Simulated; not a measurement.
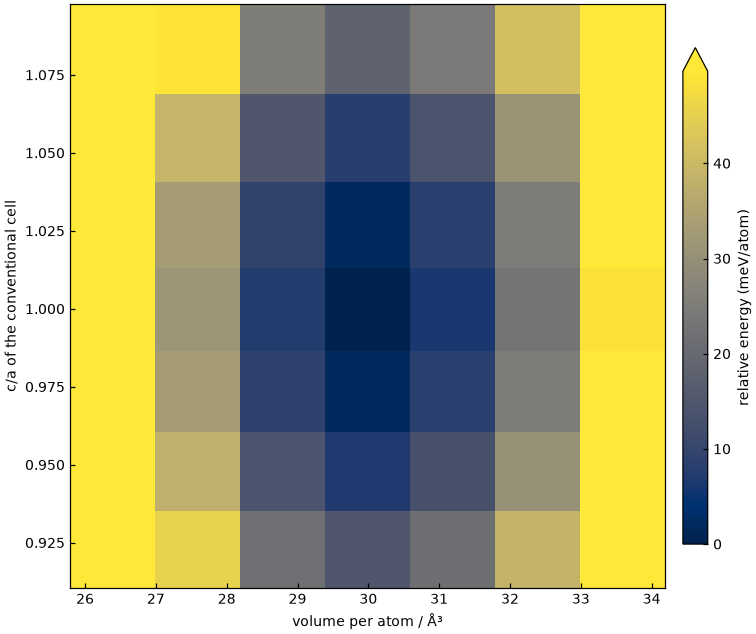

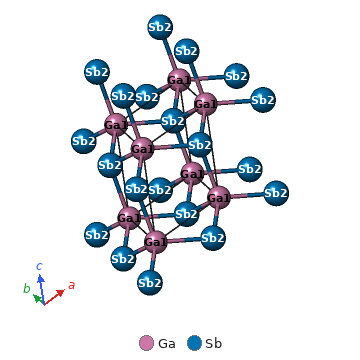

Energy landscape of GaSb (F-43m, No. 216; 2 atoms in the cell). The energy is mapped over volume and the cell's shape. Coordinates scanned: (1) volume per atom; (2) c/a of the conventional cell. Nothing is relaxed (symmetry fixes all fractional coordinates). Grid: 7 × 7 points. Points are written as (first, second). Energies: meV/atom, counted from the lowest grid point. 22 points of the grid have a gap on the k-mesh. The calculation used DFT PBE, scalar-relativistic, plane waves, PAW. Settings: cutoff 420 eV, k-mesh 14×14×14, gaussian smearing 0.15 eV, no spin polarisation.

Drawn: one coloured cell a grid point, one colour for all values above the top of the scale. The second picture is the structure at the lowest point

> Describe this landscape.

The lowest grid point is at (30.0 Å³, 1.000). No other kind of well shows on this grid. The highest grid point, (26.4 Å³, 1.083), lies 94 meV/atom above the lowest. Round the minimum the two coordinates are nearly uncoupled.

Each point was launched as `dft run input.yaml --threads 1 --pin off --max-ram 2048MiB --backend cpu --events-out ev --progress --plain --runs-dir out`. The whole map (49 points run) took 9 min on 1 thread of Intel(R) Xeon(R) 6975P-C (Granite Rapids), with other jobs on the host.
